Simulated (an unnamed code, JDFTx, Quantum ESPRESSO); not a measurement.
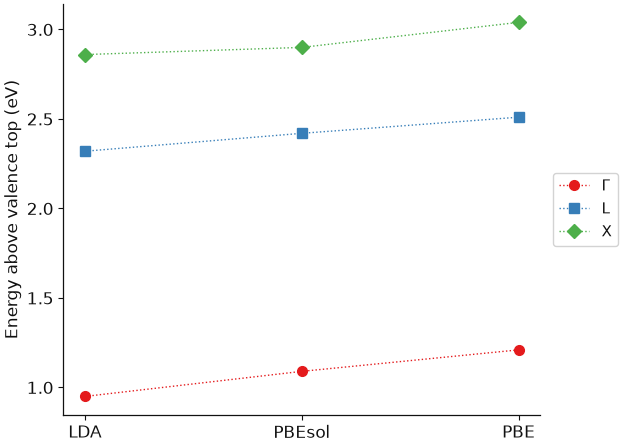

Lowest conduction level at each named k point, counted from the valence-band top at Γ, by several methods on one cell of zincblende ZnSe, space group F-43m (No. 216), 2 atoms in the primitive cell; cubic a = 5.705 Å. All runs are without spin-orbit coupling and carry no moments.

| method | program | Γ (eV) | L (eV) | X (eV) |
| --- | --- | --- | --- | --- |
| LDA | unnamed-code LAPW | 0.95 | 2.32 | 2.86 |
| PBEsol | JDFTx | 1.09 | 2.42 | 2.90 |
| PBE | JDFTx | 1.21 | 2.51 | 3.04 |

Q: What does r2SCAN give? It was run as: r2SCAN, SG15 PBE 1.2, 6×6×6 k mesh, 952 eV cutoff, Fermi-Dirac smearing of 0.05 eV (Quantum ESPRESSO 7.5).

A: A meta-GGA of this kind opens the gap over the LDA and GGA values shown, the highest of which is 1.21 eV (PBE) at Γ. r2SCAN gives 1.70 eV at Γ, 2.97 eV at L and 3.34 eV at X, which is +0.49 eV from PBE at Γ.

Q: How do the methods rank at Γ?

A: From low to high: LDA 0.95, PBEsol 1.09, PBE 1.21, r2SCAN 1.70 eV.

Q: Do the methods agree on which of these conduction levels is lowest?

A: Yes: all put it at Γ.

Settings. LDA: all-electron LAPW, 8×8×8 k mesh, Fermi-Dirac smearing of 0.05 eV (unnamed code). PBEsol: PseudoDojo-SR-PBEsol-0.4.1-standard with smoothed tails, 8×8×8 k mesh, 1170 eV cutoff, Fermi-Dirac smearing of 0.05 eV (JDFTx). PBE: PseudoDojo-SR-PBE-0.5-standard with smoothed tails, 8×8×8 k mesh, 1170 eV cutoff, Fermi-Dirac smearing of 0.05 eV (JDFTx 1.7.0 (patched build)).

These are four of the 6 methods that were run on this cell. Runs that lie over 0.07 eV from the median of the programs for their method weren't drawn. The runs come from different programs and meshes, which adds differences of its own. Spin-orbit coupling is left out, which matters for Se. LDA, GGA and most meta-GGA functionals understate gaps. r2SCAN: the potentials were made for another functional.

Wall time with 2 atoms in the input: LDA single point in the unnamed code, 25 s on one thread. Time covers all that its run computed. The hosts were shared, and the unnamed code was a development build.
